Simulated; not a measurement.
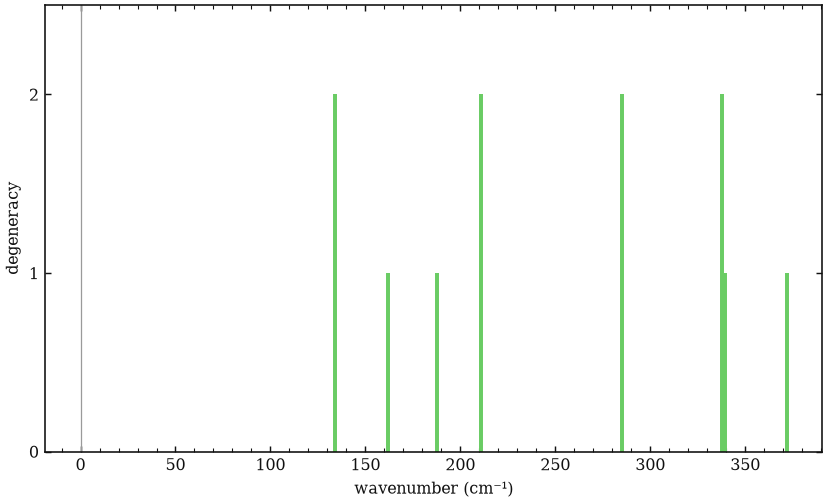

Caption: Zone-centre optical phonon frequencies (the three acoustic modes are left out) for Al₃Cu₂, space group P-3m1 (No. 164).

No frequency is imaginary, so the structure is stable to these displacements (zone-boundary modes weren't tested here). The highest mode lies at 372.0 cm⁻¹. The optical modes lie at 133.9 (×2), 162.0, 187.6, 210.6 (×2), 285.3 (×2), 337.8 (×2), 339.4, 372.0 cm⁻¹.

Calculation: harmonic phonon frequencies at the zone centre with atoms at rest in the given cell, without the long-range term of polar modes, the three translations left out, imaginary frequencies are negative; plane waves with PAW datasets, Γ-centred k mesh. Level: PBE, no spin polarisation.

```tsv
setting	value
wave cutoff	420 eV
k mesh	12×12×8
occupations	Fermi–Dirac
smearing width	0.15 eV
pressure	6 GPa
phonon method	linear response
```

Structure:
```
CELL_PARAMETERS angstrom
4.07269 0.00000 0.00000
-2.03634 3.52705 0.00000
0.00000 0.00000 4.95969
ATOMIC_POSITIONS crystal
Al 0.00000 0.00000 0.00000
Al 0.33333 0.66667 0.35227
Al 0.66667 0.33333 0.64773
Cu 0.33333 0.66667 0.84161
Cu 0.66667 0.33333 0.15839
```

Limits of the calculation: metal sensitive to the k mesh.

Cost: the PBE phonon run behind this took 4.9 min of wall time on 2 threads of Arm Neoverse V1, with a peak memory of 2.2 GiB. The command was `dft run input.yaml --threads 2 --pin off --max-ram 7168MiB --backend cpu --events-out ev --progress --plain --runs-dir out`. The host was shared, and the program was a development build.
